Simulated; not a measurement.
System: MoSe₂ (space group P6_3/mmc).

How it was computed, with an electronic-structure code: plane-wave DFT, no spin polarisation; energies at scaled volumes of the given cell, shape and fractions fixed, counted from the fit's minimum, third-order Birch-Murnaghan fit. All runs: no spin polarisation.

k mesh 9×9×2; occupations Fermi–Dirac; smearing width 0.05 eV; potentials built-in PAW; wave cutoff 420 eV; density cutoff 1680 eV.

Predict the pressure against volume, with one curve for each functional. The cases: PBEsol; LDA.

The fitted equilibrium volumes, smallest first, are LDA 20.216, PBEsol 20.611 Å³/atom. The fitted bulk moduli, smallest first, are PBEsol 128.3, LDA 135.2 GPa. For PBEsol, the pressure falls from 13.26 GPa at volume 18.92 Å³/atom to −4.11 GPa at 21.34 Å³/atom, and changes sign near 20.61 Å³/atom. For LDA, the pressure falls from 10.36 GPa at volume 18.92 Å³/atom to −6.48 GPa at 21.34 Å³/atom, and changes sign near 20.22 Å³/atom.

PBEsol:
| volume (Å³/atom) | pressure (GPa) |
| --- | --- |
| 18.92 | 13.26 |
| 19.32 | 9.54 |
| 19.73 | 6.20 |
| 20.13 | 3.19 |
| 20.53 | 0.49 |
| 20.93 | −1.93 |
| 21.34 | −4.11 |

LDA:
| volume (Å³/atom) | pressure (GPa) |
| --- | --- |
| 18.92 | 10.36 |
| 19.32 | 6.74 |
| 19.73 | 3.50 |
| 20.13 | 0.58 |
| 20.53 | −2.03 |
| 20.93 | −4.37 |
| 21.34 | −6.48 |

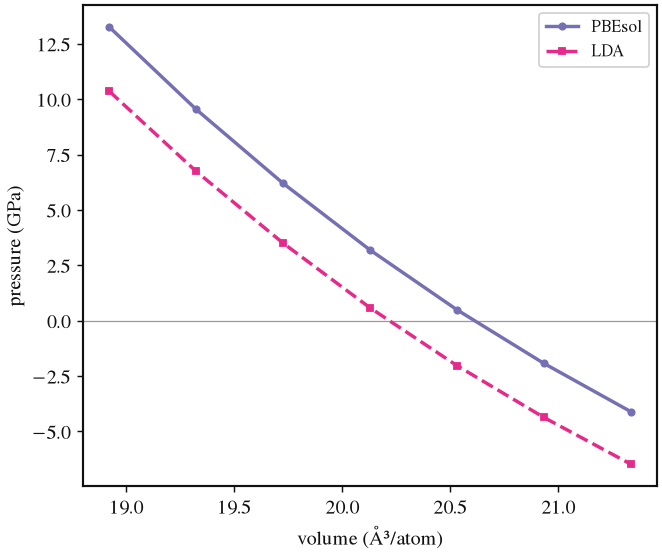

Caveats: the atomic fractions, and in a volume scan the shape, are frozen while scaling, which makes layered, chain and framework solids too stiff.

Wall times with 6 atoms in the input: LDA single point (7 runs), 4.9 to 6.7 s each; PBEsol single point (7 runs), 7.4 to 12 s each; LDA equation of state, 41 s; PBEsol equation of state, 66 s. They ran on one thread of Intel Xeon at 2.3 GHz. Each time covers all that its run computed. The hosts were shared with other jobs. The program was a development build.
